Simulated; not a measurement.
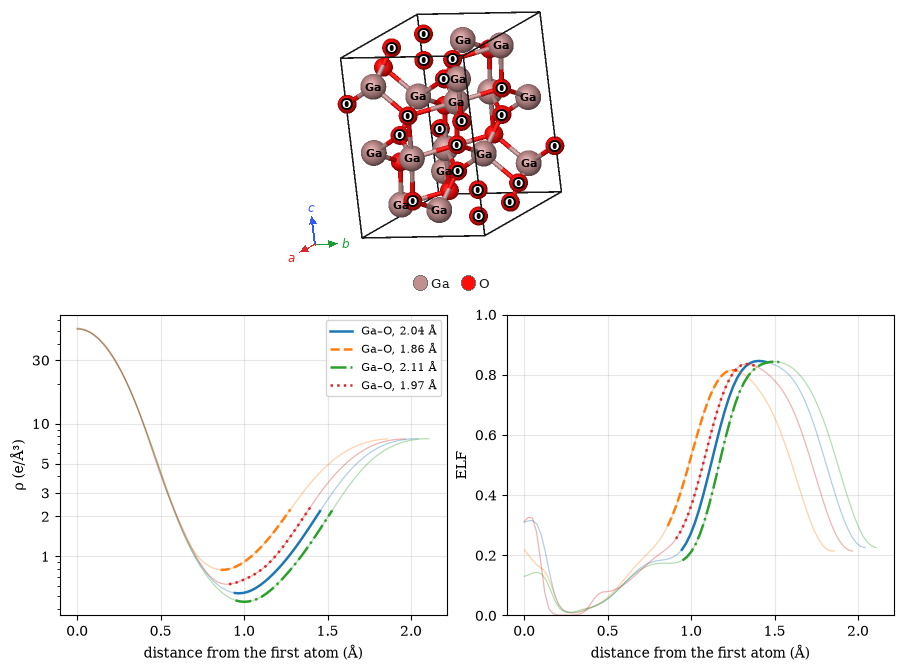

The picture shows: Ga2O3. Valence pseudo-density and ELF along straight lines between neighbouring atoms. Thin, pale parts lie inside the atomic spheres. The structure is drawn too.

Space group C2/m; a structure from a database of computed crystals, not necessarily the ambient phase.

Computed with DFT PBE, scalar-relativistic, plane waves, PAW.

Core electrons are frozen (PAW), and the valence fields are smoothed inside the atomic spheres.

Question: Compare the contacts.

Answer: Ga–O (2.04 Å): the density is about 0.54 e/Å³ at the midpoint; the ELF peaks at about 0.85 in the valence shell of O, 0.6 Å from its nucleus, and is about 0.30 at the midpoint.
Ga–O (1.86 Å): ρ is about 0.82 e/Å³ halfway; the ELF peaks at about 0.80 in the valence shell of O, 0.6 Å from its nucleus, and is about 0.40 at the midpoint.
Ga–O (2.11 Å): ρ at the midpoint is about 0.47 e/Å³; the ELF peaks at about 0.85 in the valence shell of O, 0.6 Å from its nucleus, and is about 0.25 at the midpoint (no localised pair shows between them).
Ga–O (1.97 Å): the density is about 0.66 e/Å³ at the midpoint; the ELF peaks at about 0.85 in the valence shell of O, 0.6 Å from its nucleus, and is about 0.35 at the midpoint.

Timing: a run of the PBE single point behind this (40 atoms in its input) took 8.3 s on 8 threads of Arm Neoverse V1, with a peak memory of 1.9 GiB. Launch command: `dft run input.yaml --threads 8 --pin off --max-ram 16384MiB --backend cpu --events-out ev --progress --plain --runs-dir out`. The host was shared, and the program was a development build.
